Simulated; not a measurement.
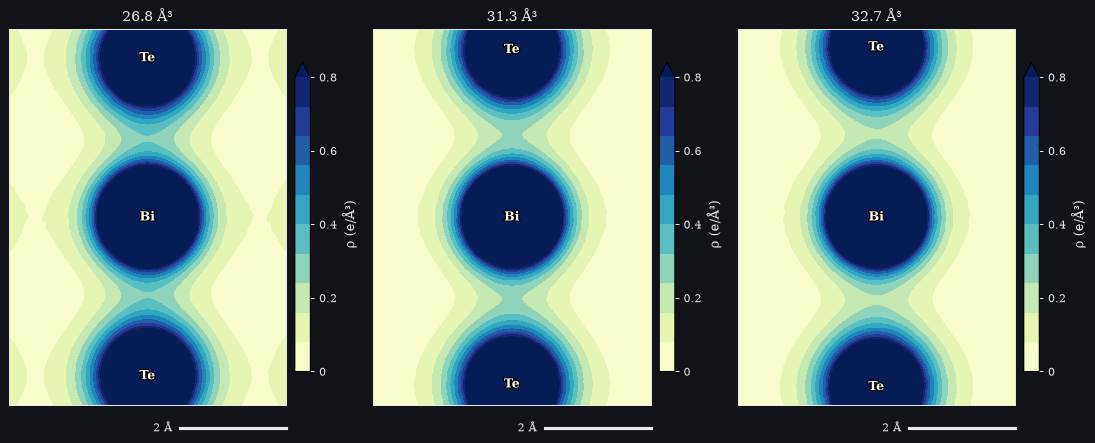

BiTe. The valence charge density (pseudo) of cells scaled evenly to different volumes (given per atom above each panel), on the (101̄) plane of each (indices in the axes of the cell below), at one length scale and on one colour scale.

Level of theory: Kohn-Sham DFT of a periodic cell, r2SCAN, built-in PAW.

The largest cell:

```
Bi Te
1.0
     0.00000    3.19844    3.19844
     3.19844    0.00000    3.19844
     3.19844    3.19844    0.00000
Bi Te
1 1
Cartesian
  0.0000 0.0000 0.0000
  3.1984 3.1984 3.1984
```

| volume (Å³/atom) | Bi–Te contact in the plane (Å) | ρ at its midpoint (e/Å³) | pressure (GPa) | 
| --- | --- | --- | --- |
| 26.84 | 2.994 | 0.316 | 20.0 | 
| 29.39 | 3.086 | ? | ? | 
| 31.27 | 3.151 | 0.250 | 5.0 | 
| 32.72 | 3.198 | 0.232 | 2.0 | 

> What values belong in the row with question marks?

Over the known rows ln ρ falls by 1.51 per Å of Bi–Te distance (a least-squares line), which gives 0.275 e/Å³ at 3.086 Å; the calculation gives 0.275 e/Å³. For the pressure, a straight line in volume between the neighbouring rows gives 11.4 GPa; the calculation gives 10.0, lower because pressure rises ever faster on compression.

Time and hardware: 4 timed runs behind this (r2SCAN cell relaxation; inputs of 2 atoms) took 4.6 to 5.5 s of wall time each, on 2 threads of AMD EPYC 9R45 (Zen 5). Launch command: `dft run input.yaml --threads 2 --pin off --max-ram 5632MiB --backend cpu --events-out ev --progress --plain --runs-dir out`. The hosts were shared, so the times are rough. The program was a development build.
